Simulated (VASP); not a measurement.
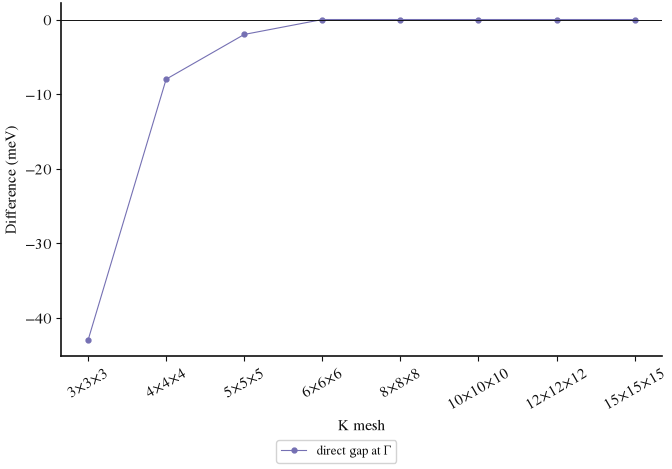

Gaps of rocksalt MgO, space group Fm-3m, 2 atoms in the primitive cell (cubic a = 4.194 Å) as the k mesh is raised, all else fixed. The plot shows differences from the last run. The cell is at 6 GPa in PBE. Method: PBE, VASP PAW PBE potentials, release 64 (Mg, O), no spin polarisation, no spin-orbit coupling, 520 eV cutoff, Gaussian smearing of 0.02 eV (VASP).

> Which k mesh is enough for 10 meV?

The direct gap at Γ starts −43 meV from the last run and stays within 10 meV of it from 4×4×4 on.

```
  k mesh  direct gap at Γ (eV)
   3×3×3                 4.810
   4×4×4                 4.845
   5×5×5                 4.851
   6×6×6                 4.853
   8×8×8                 4.853
10×10×10                 4.853
12×12×12                 4.853
15×15×15                 4.853
```

LDA, GGA and most meta-GGA functionals understate gaps. The cell is a database's computed one.

Cost: 8 timed runs behind this (PBE single point; inputs of 2 atoms) took 1.9 to 8.3 s of wall time each (median 3 s), on one MPI rank of Intel Xeon 6975P-C (Granite Rapids). Launch command: `mpirun -np 1 vasp_std > vasp.out`. The hosts were shared, so the times are rough.
